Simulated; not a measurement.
Single-point calculation, with input and output: Si₁₅AsO₃₂ (part 2 of 2)

The same run, continued: Si₁₅AsO₃₂ (defect cell, 48 atoms in the cell); DFT PBE, scalar-relativistic, plane waves, PAW, spin-polarised; cutoff 420 eV, 2×2×2 k-mesh, Gaussian smearing of 0.05 eV, collinear spins. The structure derives from an entry of the Crystallography Open Database.

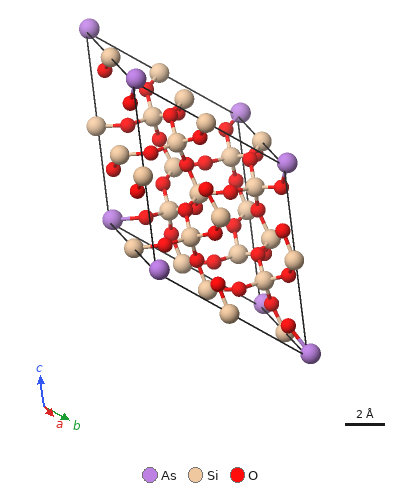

Figure 1. The input geometry (ball-and-stick view of the cell of the calculation, seen slightly off an axis).

### What the program printed, continued
```
--- Forces (eV/Å), atoms counted from 1 ---
  atom   1  As     0.00284097    -0.02055076     0.01405748
  atom   2  Si    -0.00425868    -0.00426664     0.00617338
  atom   3  Si     0.01263919    -0.01355463     0.01060585
  atom   4  Si     0.00046320     0.00344995    -0.00667774
  atom   5  Si    -0.00533511     0.01081333     0.00853020
  atom   6  Si    -0.00413175    -0.00043828    -0.00391358
  atom   7  Si     0.00165598    -0.00214965     0.00072494
  atom   8  Si     0.00391037     0.00166203     0.00145486
  atom   9  Si    -0.01176130     0.00779086     0.00343155
  atom  10  Si    -0.00367056     0.00058613     0.00217754
  atom  11  Si     0.00142220    -0.00661546     0.00216362
  atom  12  Si     0.00276961    -0.00231866    -0.00172479
  atom  13  Si    -0.00954665    -0.00559873     0.00823994
  atom  14  Si     0.00376575     0.00125230     0.00257116
  atom  15  Si     0.00165865     0.00414344    -0.00196274
  atom  16  Si     0.00654536     0.00583056     0.00274580
  atom  17  O     -0.00437920    -0.00257411    -0.00317448
  atom  18  O      0.00021738    -0.00072789     0.00017332
  atom  19  O      0.00033811    -0.00125639     0.00006554
  atom  20  O      0.00018411    -0.00051860     0.00012081
  atom  21  O      0.00533440     0.00420682    -0.00147773
  atom  22  O     -0.00777808     0.00696461    -0.00929530
  atom  23  O      0.00122427     0.00160589    -0.00144342
  atom  24  O      0.00208737    -0.00037070    -0.00668458
  atom  25  O     -0.01824306    -0.02771693     0.00298253
  atom  26  O      0.00343958     0.00210510    -0.00138715
  atom  27  O     -0.00316596    -0.00197078    -0.00289018
  atom  28  O      0.00155926    -0.00017083     0.00250162
  atom  29  O      0.00028573    -0.00292896    -0.00587698
  atom  30  O      0.00365472     0.00543920     0.00616088
  atom  31  O      0.00089651     0.00036628    -0.00046424
  atom  32  O      0.00041051    -0.00105346    -0.00155518
  atom  33  O      0.00441438    -0.00337257    -0.00582052
  atom  34  O     -0.00005507     0.00133465    -0.00205145
  atom  35  O      0.00037412     0.00064095    -0.00007121
  atom  36  O     -0.00235851    -0.00317137    -0.00095898
  atom  37  O      0.01483452     0.01006908    -0.02335415
  atom  38  O      0.00543670     0.00255557    -0.00731710
  atom  39  O     -0.00324478     0.00205897     0.00111780
  atom  40  O     -0.00379208    -0.00180361     0.00513486
  atom  41  O      0.00218154    -0.00393091     0.00848342
  atom  42  O      0.00131661    -0.00120383    -0.00090404
  atom  43  O     -0.00139603    -0.00205575    -0.00190603
  atom  44  O     -0.00120028     0.00241230    -0.00068760
  atom  45  O     -0.00127478     0.00272721     0.00014090
  atom  46  O      0.00568711     0.02982151     0.00912265
  atom  47  O     -0.00222439    -0.00317660     0.00231722
  atom  48  O     -0.00373507     0.00565994    -0.00959918
  max |Σ_I F_I| component: 3.14e-6 eV/Å
--- Band table (eV; the first three rows and the last of 16) ---
  k-point 0 ↑: bands = ["-33.4525", "-33.4460", "-33.4319", "-33.3858", "-33.3753", "-17.6988", "-17.2375", "-17.2305", "-17.2297", "-17.2216", "-16.7881", "-16.7752", "-16.7544", "-16.7436", "-16.7308", "-16.6948", "-16.2717", "-16.2411", "-16.2359", "-16.2098", "-15.6846", "-15.6571", "-15.6442", "-15.6423", "-15.6390", "-15.6249", "-15.6178", "-15.6125", "-15.6106", "-15.6044", "-15.5994", "-15.5915", "-15.5856", "-15.5709", "-15.4921", "-15.4574", "-15.4082", "-7.9448", "-7.1073", "-6.4805",
      "-6.4429", "-6.3949", "-5.9365", "-5.5775", "-5.5454", "-5.5109", "-5.4069", "-5.2853", "-4.5743", "-4.3535", "-4.3240", "-4.3112", "-3.8931", "-3.8471", "-3.6326", "-3.6163", "-3.5803", "-3.5598", "-3.5461", "-3.4345", "-3.3881", "-3.3406", "-3.3063", "-3.2708", "-3.2374", "-3.2270", "-3.1363", "-3.1220", "-3.0610", "-1.5803", "-1.3762", "-1.3677", "-1.3490", "-1.3228", "-1.2933", "-1.2857", "-1.2303", "-1.1253", "-0.9819", "-0.9575",
      "-0.9421", "-0.9217", "-0.8732", "-0.8419", "-0.6816", "-0.6367", "-0.6071", "-0.6007", "-0.5644", "-0.5450", "-0.5132", "-0.4735", "-0.4606", "-0.4189", "-0.3855", "-0.2750", "-0.1965", "-0.1117", "-0.0897", "-0.0680", "-0.0249", "0.0059", "0.0488", "0.0617", "0.1350", "0.1577", "0.1750", "0.2041", "0.2434", "0.5338", "0.5748", "0.5929", "0.6583", "0.6731", "0.6904", "0.7350", "0.7445", "0.9089", "0.9800", "1.0495",
      "1.0639", "1.0886", "1.0921", "1.1219", "1.1340", "1.1692", "1.2024", "1.2113", "1.2512", "1.2594", "1.2775", "1.3143", "1.3321", "3.9711", "7.5464", "8.2895", "8.7352", "8.8507", "9.6919", "9.7537", "9.7979", "10.0478", "10.1679", "10.4549", "10.5226", "10.5981", "10.6952", "10.7397", "10.7631", "10.8068", "10.8804", "10.9231", "11.0165", "11.1457", "11.2439", "11.3615", "11.4121", "11.4543", "11.4582", "11.5046",
      "11.5558", "11.5889", "11.5952", "11.8257", "11.9922", "12.0812", "12.2632", "12.3756", "12.4992", "12.5566", "12.6051", "12.6425", "12.6875", "12.6993", "12.7423", "12.7957", "12.8253", "12.9040", "12.9693", "13.0131", "13.1414", "13.2169"]
  k-point 1 ↑: bands = ["-33.4525", "-33.4460", "-33.4319", "-33.3858", "-33.3753", "-17.4497", "-17.4444", "-17.2498", "-17.2367", "-17.2343", "-17.2141", "-16.7642", "-16.7483", "-16.7311", "-16.7016", "-16.2553", "-16.2195", "-16.2158", "-16.1950", "-15.9691", "-15.9513", "-15.6892", "-15.6631", "-15.6502", "-15.6463", "-15.6428", "-15.6331", "-15.6276", "-15.6229", "-15.6101", "-15.6035", "-15.5982", "-15.5859", "-15.5641", "-15.5150", "-15.4841", "-15.4072", "-7.8406", "-6.7063", "-6.6558",
      "-6.4342", "-6.3707", "-6.3478", "-5.8415", "-5.5462", "-5.5198", "-5.4783", "-4.7258", "-4.5024", "-4.4649", "-4.4130", "-4.0963", "-4.0221", "-3.7323", "-3.6953", "-3.6799", "-3.6401", "-3.6247", "-3.6065", "-3.5825", "-3.5030", "-3.3371", "-3.2993", "-3.2864", "-3.2458", "-3.2068", "-3.1798", "-3.1062", "-3.0177", "-1.5799", "-1.4483", "-1.4191", "-1.4100", "-1.2898", "-1.2746", "-1.2529", "-1.1841", "-1.0629", "-0.9086", "-0.9016",
      "-0.8838", "-0.8511", "-0.8173", "-0.7382", "-0.7210", "-0.6332", "-0.5401", "-0.5186", "-0.4951", "-0.4879", "-0.4133", "-0.3600", "-0.3399", "-0.3165", "-0.2718", "-0.2475", "-0.2395", "-0.2122", "-0.1988", "-0.1742", "-0.1290", "-0.0944", "-0.0735", "0.0877", "0.2192", "0.3489", "0.4051", "0.4325", "0.4969", "0.5268", "0.5490", "0.5598", "0.5691", "0.5865", "0.6094", "0.6453", "0.6927", "0.7968", "0.8475", "0.8745",
      "0.9524", "0.9884", "1.0415", "1.0537", "1.1082", "1.1495", "1.1990", "1.2140", "1.2237", "1.2531", "1.2589", "1.2926", "1.3008", "4.0372", "8.0553", "8.4129", "8.6869", "8.7269", "8.9863", "9.5652", "9.6707", "9.7541", "9.8388", "10.4653", "10.6356", "10.6992", "10.7194", "10.7809", "10.8144", "10.9710", "11.0055", "11.1011", "11.3145", "11.3309", "11.3515", "11.3881", "11.4346", "11.4734", "11.5207", "11.6602",
      "11.6729", "11.7403", "11.8527", "11.9162", "11.9823", "12.0606", "12.0865", "12.1175", "12.2738", "12.3159", "12.3850", "12.4524", "12.4681", "12.6347", "12.7697", "12.7958", "12.8281", "12.8892", "12.9277", "13.0866", "13.2037", "13.2424"]
  k-point 2 ↑: bands = ["-33.4525", "-33.4460", "-33.4319", "-33.3858", "-33.3753", "-17.5237", "-17.4980", "-17.1301", "-17.1174", "-17.1023", "-17.0920", "-17.0837", "-17.0477", "-16.4236", "-16.4025", "-16.3844", "-16.3757", "-16.3618", "-16.3245", "-15.8703", "-15.8448", "-15.6825", "-15.6542", "-15.6435", "-15.6402", "-15.6357", "-15.6300", "-15.6285", "-15.6243", "-15.6160", "-15.6118", "-15.5976", "-15.5899", "-15.5802", "-15.5341", "-15.4679", "-15.3994", "-7.8834", "-6.9492", "-6.6692",
      "-6.2084", "-6.1735", "-6.1249", "-6.0852", "-6.0272", "-5.1681", "-4.8645", "-4.8417", "-4.7817", "-4.7203", "-4.6232", "-4.0694", "-4.0270", "-3.8128", "-3.7803", "-3.5204", "-3.4696", "-3.4542", "-3.4335", "-3.4286", "-3.4122", "-3.3899", "-3.3598", "-3.3146", "-3.2741", "-3.2618", "-3.2027", "-3.1438", "-3.0728", "-1.5148", "-1.4494", "-1.3792", "-1.3689", "-1.2969", "-1.2777", "-1.2416", "-1.1373", "-1.0715", "-1.0451", "-1.0377",
      "-1.0020", "-0.8427", "-0.8344", "-0.7525", "-0.7261", "-0.6984", "-0.6311", "-0.6195", "-0.5691", "-0.5577", "-0.5056", "-0.4828", "-0.3836", "-0.3756", "-0.2698", "-0.2069", "-0.1761", "-0.1367", "-0.1190", "-0.0342", "0.0220", "0.0814", "0.1132", "0.1268", "0.1843", "0.2366", "0.2579", "0.3466", "0.3775", "0.4090", "0.4383", "0.4714", "0.5084", "0.5649", "0.6291", "0.6484", "0.7091", "0.9432", "0.9626", "0.9911",
      "1.0011", "1.0823", "1.0895", "1.1189", "1.1545", "1.1911", "1.2105", "1.2324", "1.2401", "1.2507", "1.2670", "1.2842", "1.2899", "4.0263", "7.9556", "8.3686", "8.5275", "8.7509", "9.0756", "9.8943", "9.9523", "10.0375", "10.0724", "10.2112", "10.4418", "10.6220", "10.7337", "10.7776", "10.9246", "10.9799", "11.0071", "11.0626", "11.1030", "11.1704", "11.2830", "11.3166", "11.3525", "11.3856", "11.4374", "11.5096",
      "11.5331", "11.5496", "11.5722", "11.8061", "11.8853", "12.0652", "12.1213", "12.2529", "12.4293", "12.5124", "12.5258", "12.5606", "12.6615", "12.6845", "12.7435", "12.8008", "12.8467", "13.0079", "13.0506", "13.1970", "13.2066", "13.2924"]
  k-point 7 ↓: bands = ["-33.4038", "-33.3983", "-33.3286", "-33.2992", "-33.2900", "-17.4279", "-17.4012", "-17.2435", "-17.2314", "-17.2290", "-17.1553", "-16.7666", "-16.7561", "-16.7154", "-16.6710", "-16.2227", "-16.1917", "-16.1826", "-16.1519", "-15.9528", "-15.8979", "-15.6784", "-15.6546", "-15.6402", "-15.6369", "-15.6307", "-15.6247", "-15.6228", "-15.6190", "-15.6133", "-15.6104", "-15.6034", "-15.5999", "-15.5869", "-15.3127", "-15.2384", "-15.2144", "-7.6339", "-6.7959", "-6.6735",
      "-6.4300", "-6.3936", "-6.3433", "-5.7490", "-5.4393", "-5.3619", "-5.3396", "-4.7044", "-4.4979", "-4.4854", "-4.4475", "-4.4098", "-4.3207", "-3.5847", "-3.5673", "-3.5016", "-3.4702", "-3.4434", "-3.4307", "-3.4085", "-3.3927", "-3.3566", "-3.3414", "-3.2900", "-3.2644", "-3.2422", "-3.1292", "-3.0988", "-2.8973", "-1.4464", "-1.3505", "-1.2751", "-1.2529", "-1.2514", "-1.2292", "-1.2277", "-1.1907", "-1.1731", "-1.1314", "-1.0095",
      "-0.9909", "-0.9458", "-0.9070", "-0.7959", "-0.6938", "-0.6745", "-0.6634", "-0.6039", "-0.5500", "-0.4676", "-0.4475", "-0.4142", "-0.3901", "-0.3704", "-0.2922", "-0.1770", "-0.1446", "-0.0041", "0.1011", "0.1068", "0.1269", "0.1486", "0.1686", "0.1990", "0.2111", "0.2589", "0.2776", "0.2952", "0.3657", "0.3988", "0.4230", "0.4676", "0.4808", "0.5179", "0.5427", "0.5634", "0.6421", "1.0213", "1.0406", "1.0752",
      "1.1039", "1.1237", "1.1332", "1.1437", "1.1818", "1.1867", "1.2088", "1.2271", "1.2511", "1.2722", "1.2915", "1.3110", "1.3309", "4.8461", "8.4668", "8.6392", "8.7759", "9.0043", "9.2494", "9.4688", "9.5799", "9.7109", "9.9393", "10.6835", "10.7454", "10.8258", "10.8455", "10.9078", "10.9531", "11.0249", "11.0603", "11.0736", "11.1298", "11.1823", "11.1908", "11.2239", "11.2911", "11.3235", "11.3499", "11.3712",
      "11.4191", "11.4594", "11.4906", "11.8529", "12.0255", "12.0888", "12.1723", "12.2365", "12.3372", "12.5183", "12.5621", "12.5956", "12.6479", "12.7227", "12.7372", "12.7867", "12.8757", "12.8885", "12.9151", "12.9697", "13.0661", "13.2769"]
--- Löwdin populations: 48 sites ---
  site symbol       q [e]    m [muB]
     0     As     13.4172     0.3624
     1     Si      2.2064     0.0004
     2     Si      2.2052     0.0001
     3     Si      2.1997     0.0005
     4     Si      2.2028     0.0006
     5     Si      2.2036     0.0003
     6     Si      2.2036     0.0001
     7     Si      2.2086     0.0006
     8     Si      2.2439    -0.0005
     9     Si      2.2049     0.0001
    10     Si      2.1992     0.0001
    11     Si      2.2019     0.0002
    12     Si      2.2174     0.0047
    13     Si      2.2340     0.0111
    14     Si      2.1995     0.0001
    15     Si      2.2353     0.0073
    16      O      6.7792     0.0097
    17      O      6.7863     0.0000
    18      O      6.7871     0.0001
    19      O      6.7865     0.0001
    20      O      6.7867     0.0003
    21      O      6.7854    -0.0002
    22      O      6.7865     0.0000
    23      O      6.7179     0.1765
    24      O      6.7046     0.2227
    25      O      6.7864     0.0001
    26      O      6.7851     0.0003
    27      O      6.7896     0.0003
    28      O      6.7866     0.0021
    29      O      6.7844     0.0062
    30      O      6.7871     0.0001
    31      O      6.7850     0.0009
    32      O      6.7882     0.0004
    33      O      6.7856     0.0002
    34      O      6.7868     0.0000
    35      O      6.7836     0.0009
    36      O      6.7273     0.0127
    37      O      6.7824     0.0062
    38      O      6.7873     0.0000
    39      O      6.7877    -0.0006
    40      O      6.7854    -0.0001
    41      O      6.7866     0.0000
    42      O      6.7869     0.0002
    43      O      6.7869     0.0001
    44      O      6.7840     0.0003
    45      O      6.7243     0.1454
    46      O      6.7898     0.0000
    47      O      6.7812     0.0126
  spilling = 0.013252 (of n_electrons = 267.000000)
--- Bader charges: 48 sites ---
  site symbol  charge [e]  shift [e]    m [muB]
     0     As      2.1720     0.0147     0.3257
     1     Si      3.2861     0.0109     0.0001
     2     Si      3.2870     0.0109    -0.0001
     3     Si      3.2920     0.0105     0.0000
     4     Si      3.2882     0.0109     0.0000
     5     Si      3.2897     0.0106     0.0000
     6     Si      3.2886     0.0109     0.0000
     7     Si      3.2849     0.0110     0.0000
     8     Si      3.2691     0.0109    -0.0003
     9     Si      3.2866     0.0109     0.0000
    10     Si      3.2916     0.0108     0.0000
    11     Si      3.2901     0.0109     0.0000
    12     Si      3.2819     0.0107     0.0009
    13     Si      3.2715     0.0109     0.0054
    14     Si      3.2912     0.0108     0.0000
    15     Si      3.2730     0.0108     0.0034
    16      O     -1.6377     0.0055     0.0127
    17      O     -1.6441     0.0054     0.0001
    18      O     -1.6460     0.0051     0.0006
    19      O     -1.6439     0.0054     0.0001
    20      O     -1.6427     0.0055     0.0005
    21      O     -1.6427     0.0055    -0.0003
    22      O     -1.6448     0.0054     0.0001
    23      O     -1.3462     0.0008     0.1904
    24      O     -1.3222     0.0005     0.2305
    25      O     -1.6432     0.0055     0.0001
    26      O     -1.6449     0.0054     0.0008
    27      O     -1.6467     0.0054     0.0012
    28      O     -1.6411     0.0054     0.0028
    29      O     -1.6418     0.0055     0.0076
    30      O     -1.6443     0.0054     0.0002
    31      O     -1.6418     0.0055     0.0016
    32      O     -1.6471     0.0054     0.0042
    33      O     -1.6440     0.0055     0.0004
    34      O     -1.6440     0.0055     0.0000
    35      O     -1.6434     0.0054     0.0021
    36      O     -1.3947     0.0020     0.0226
    37      O     -1.6396     0.0055     0.0079
    38      O     -1.6439     0.0054     0.0003
    39      O     -1.6474     0.0054    -0.0006
    40      O     -1.6461     0.0055     0.0006
    41      O     -1.6430     0.0055     0.0000
    42      O     -1.6440     0.0054     0.0004
    43      O     -1.6452     0.0054     0.0002
    44      O     -1.6425     0.0055     0.0005
    45      O     -1.3601     0.0010     0.1619
    46      O     -1.6464     0.0051     0.0001
    47      O     -1.6379     0.0055     0.0153
  estimated error of the sums over rays = 5.7e-4 e
```

### Key numbers

| quantity | value |
| --- | --- |
| outcome | converged |
| electrons treated | 267 |
| free energy | −32598.5280 eV |
| Fermi energy | 4.409 eV |
| gap on the k-point mesh | 0.74 eV |
| net moment of the cell | 1.00 μB |
| integrated absolute moment | 1.08 μB |
| largest force (length of the vector) | 0.033 eV/Å |
| hardware | 4 threads of Arm Neoverse V1, 24 GiB of memory available, shared host |
| wall time | 3.4 min (CPU time 13 min) |
| peak memory | 3.4 GiB |
